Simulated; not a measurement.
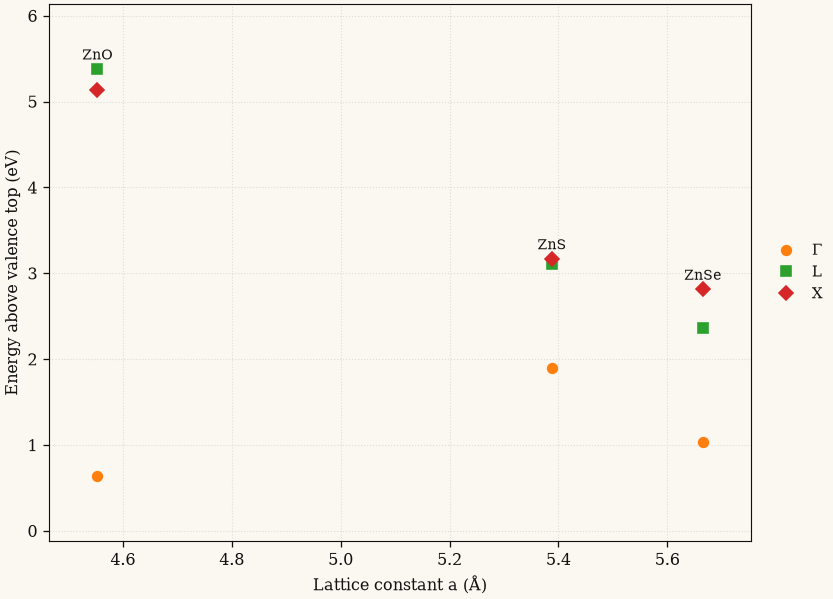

Lowest conduction level at each named k point, counted from the valence-band top at Γ, for three zincblende crystals against the lattice constant, each in a cell relaxed with r2SCAN. All by the program with LDA, without spin-orbit coupling, no moments; potentials: built-in PAW set.

Q: How does the value at Γ change from O to Se?

A: ZnO 0.64, ZnS 1.90 and ZnSe 1.04 eV: it doesn't move in one direction down the group.

Q: With the valence top at Γ, which of these have their lowest conduction level there too?

A: ZnO, ZnS and ZnSe (direct among these points).

```
compound  a (Å)    k mesh  Γ (eV)  L (eV)  X (eV)
     ZnO  4.553  10×10×10    0.64    5.38    5.14
     ZnS  5.388     8×8×8    1.90    3.10    3.17
    ZnSe  5.665     8×8×8    1.04    2.36    2.81
```

The PAW data sets were made with another functional. LDA, GGA and most meta-GGA functionals understate gaps. The usual form of ZnO is wurtzite. ZnSe: spin-orbit coupling is left out, which matters for Se.

Timing: 3 timed runs behind this (LDA single point; inputs of 2 atoms) took 1.2 to 2.9 s of wall time each, on 2 threads of Arm Neoverse N1 or Arm Neoverse V1 (where recorded). Some hosts were shared with other jobs. The program was a development build.
